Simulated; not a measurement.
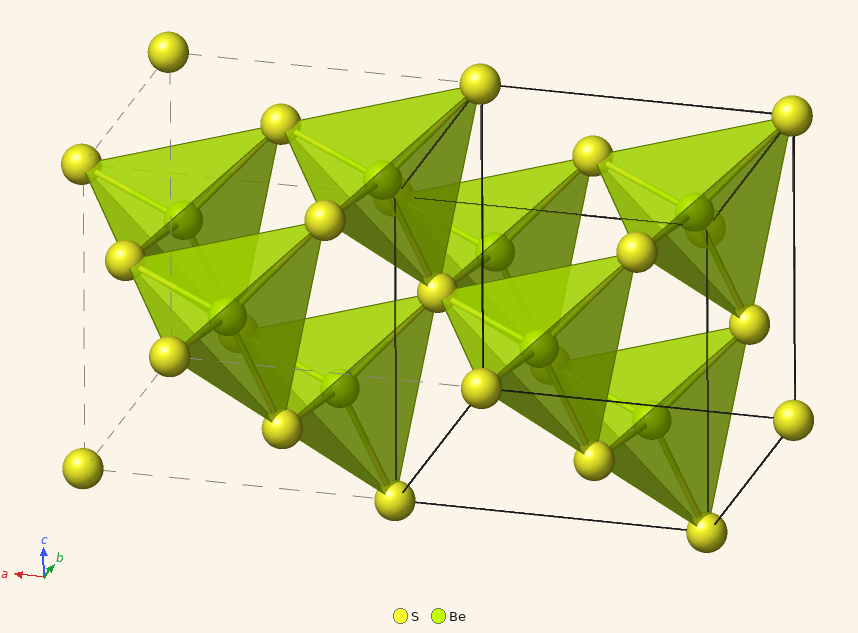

Polyhedral representation of a periodic structure, projected from a general direction. One drawn cell (a repeat of the simulation cell) is drawn solid; the view covers 2×1×1 cells.

BeS, a = 5.02 Å, b = 5.00 Å, c = 5.03 Å, α = 89.64°, β = 89.75°, γ = 89.44°.

The numbers come from DFT PBEsol, scalar-relativistic, plane waves, PAW, using a kinetic-energy cutoff of 420 eV, k-points about 0.27 Å⁻¹ apart, Gaussian smearing of 0.02 eV, no spin polarisation.

### Classify it as metallic or gapped, with the value.

A semiconductor at this level, with a gap of 2.89 eV on the k-mesh (the true edges may lie between mesh points, so the gap can be somewhat smaller).

### Under what pressure is the structure?

The computed pressure is -8.4 GPa (stretched: it would shrink).

Source of the structure: a structure as deposited in the Crystallography Open Database. The cell was then strained or its atoms displaced on purpose. The program was used for an electronic-structure calculation on it.

At this level of theory the cell isn't at rest (stretched, at -8 GPa), so its distances can differ from those at equilibrium, the more so the softer the solid.

Time and hardware: the PBEsol single point behind this (2 atoms in its input) took 7.4 s on one thread (processor not recorded). The program was a development build.
